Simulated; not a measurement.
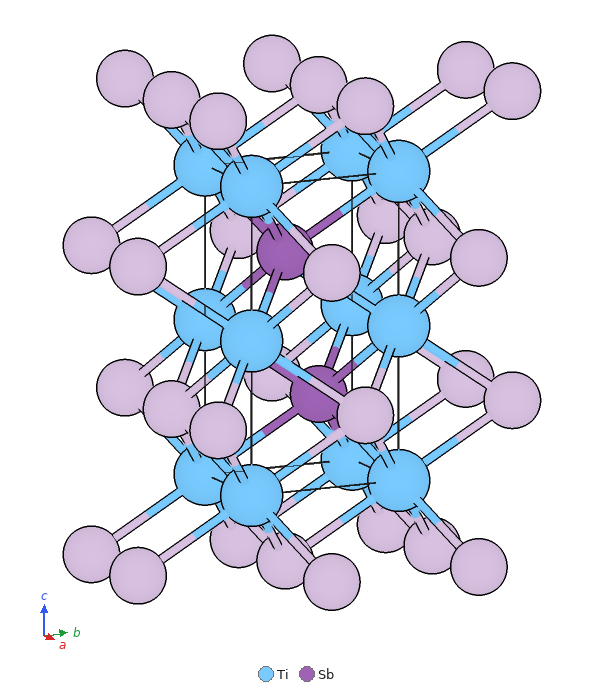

Ball-and-stick representation of a periodic structure, projected slightly off an axis. The edges of the conventional unit cell are marked. Neighbours across the faces are drawn wherever a bond reaches them, in fainter colours. Cell: a = 4.05 Å, b = 4.05 Å, c = 6.24 Å, α = 90.00°, β = 90.00°, γ = 120.00°.

Starting structure: a structure as deposited in the Crystallography Open Database. Earlier steps of the study may have refined or changed the cell and positions. A calculation with the program used it as input.

Q: In words:

A: This is TiSb. Space group: P6_3/mmc (No. 194). Lattice: primitive hexagonal. It belongs to the family called nickel arsenide (NiAs) type. Cell content 2 Ti, 2 Sb; Z = 2. Around each Ti lie six Sb in an octahedral arrangement at about 2.8 Å. About every Sb there are six Ti in a distorted trigonal prismatic arrangement at about 2.8 Å. Not all metal-metal contacts are counted. The bonds build a three-dimensional framework.

Electronic-structure method: DFT LDA, scalar-relativistic, plane waves, PAW. Parameters: an energy cutoff of 420 eV, Brillouin-zone sampling on a 12×12×8 mesh, Gaussian smearing of 0.1 eV, no spin polarisation.

Q: Is it conducting or gapped at this level?

A: A metal: bands cross the Fermi level.

Q: State the Bader charges by element.

A: Ti +1.07 e; Sb -1.07 e.

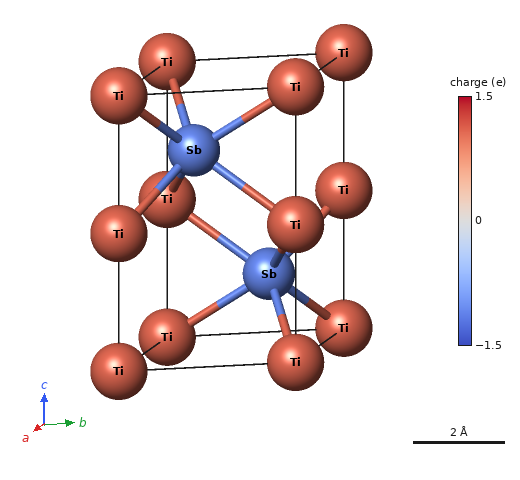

The atoms coloured by those charges. The run's cell of 4 atoms is drawn.

Q: Can this geometry be taken as optimised?

A: No. All forces vanish to within 0.01 eV/Å. The pressure is -6.2 GPa, so the cell would contract.

Cost: the LDA single point behind this (4 atoms in its input) took 46 s of wall time on one thread of Intel Xeon 6975P-C (Granite Rapids). The command was `dft run input.yaml --threads 1 --pin off --max-ram 2560MiB --backend cpu --events-out ev --progress --plain --runs-dir out`. The host was shared, and the program was a development build.
